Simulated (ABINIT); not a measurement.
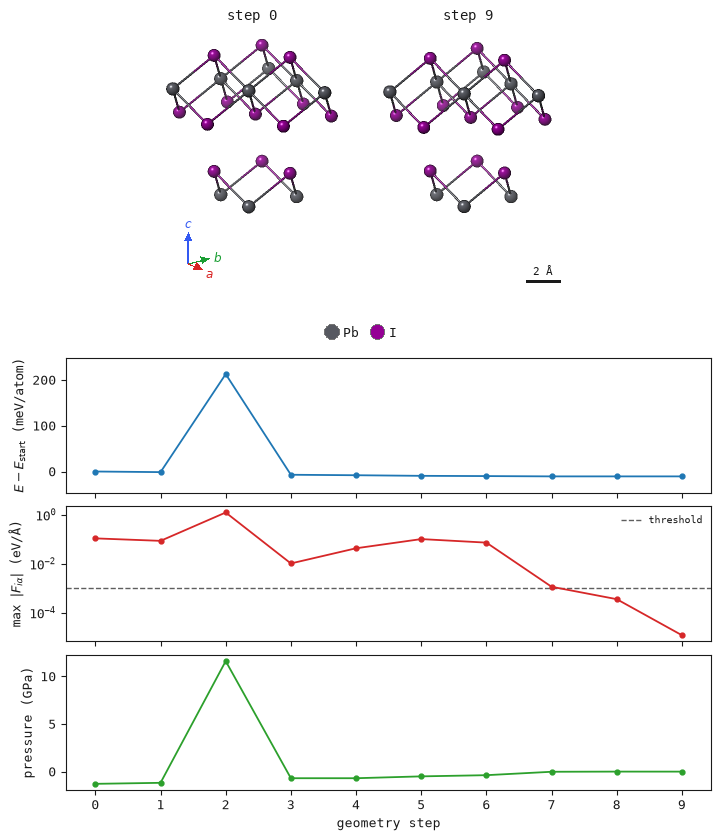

First and last geometry of a relaxation of a crystal of PbI₂ (set up in P-3m1), with the history of the run. A ball-and-stick model of the atoms within 5.8 Å of the atom that moves most (axes of the cell of the calculation), seen slightly off an axis.

The run lets cell and atoms move.

All numbers below come from Kohn-Sham DFT of a periodic cell, LDA, HGH LDA (ABINIT 10.8.3).

The input:
```
pp_dirpath "./"
pseudos "Pb.hgh, I.hgh"

acell 8.6077024977 8.6077024976 13.1846191715
rprim
     1.0000000000     0.0000000000     0.0000000000
    -0.5000000000     0.8660254038     0.0000000000
     0.0000000000     0.0000000000     1.0000000000
ntypat 2
znucl 82 53
natom 3
typat 1 2 2
chkprim 0
chksymtnons 0
tolsym 1.0e-6
xred
            0.0            0.0            0.0
            2/3            1/3   0.7350000000
            1/3            2/3   0.2650000000

ecut 11.0
ecutsm 0.5

kptopt 1
ngkpt 5 5 3
nshiftk 1
shiftk 0.0 0.0 0.0

ixc 7

nband 13
occopt 3
tsmear 0.00183747

nstep 80
tolvrs 1.0e-12

iomode 3
prteig 0
prtebands 0
prtwf 0
prtden 0

ionmov 22
optcell 2
ntime 50
tolmxf 2.0e-5
dilatmx 1.08
```

Command:
```bash
abinit run.abi > log 2>&1
```

Question: Did the run converge, and what did it change?

Answer: It converged. The largest moves relative to the cell, 0.061 Å, are those of I atoms. Pb stays in place. The volume changes by −7.0 %, with a = b 4.555 → 4.456 Å (−2.2 %), c 6.977 → 6.781 Å (−2.8 %). Near-neighbour distances that change, for instance: I–Pb 3.215 → 3.173 Å. The space group stays P-3m1 (No. 164). The energy falls by 10.7 meV per atom in 9 geometry steps. The largest force component goes from 0.11 to under 0.0001 eV/Å. The pressure goes from −1.28 to 0.00 GPa. At step 2 the optimiser overshot: the energy rose above the start, and later steps came back. The run took 64 s on 1 thread of Arm Neoverse V2 (shared host), peak memory 0.07 GiB.

| step | E − E(0), meV/atom | largest force component, eV/Å | pressure, GPa | volume, Å³/atom |
| --- | --- | --- | --- | --- |
| 0 | 0.00 | 0.1081 | -1.28 | 41.788 |
| 1 | -1.34 | 0.0856 | -1.18 | 41.625 |
| 2 | 212.78 | 1.2318 | 11.61 | 30.772 |
| 3 | -7.10 | 0.0102 | -0.69 | 40.579 |
| 4 | -8.14 | 0.0426 | -0.69 | 40.269 |
| 5 | -9.45 | 0.1012 | -0.50 | 39.431 |
| 6 | -9.99 | 0.0725 | -0.37 | 39.318 |
| 7 | -10.65 | 0.0011 | -0.02 | 38.901 |
| 8 | -10.65 | 0.0004 | 0.00 | 38.857 |
| 9 | -10.65 | 0.0000 | 0.00 | 38.860 |
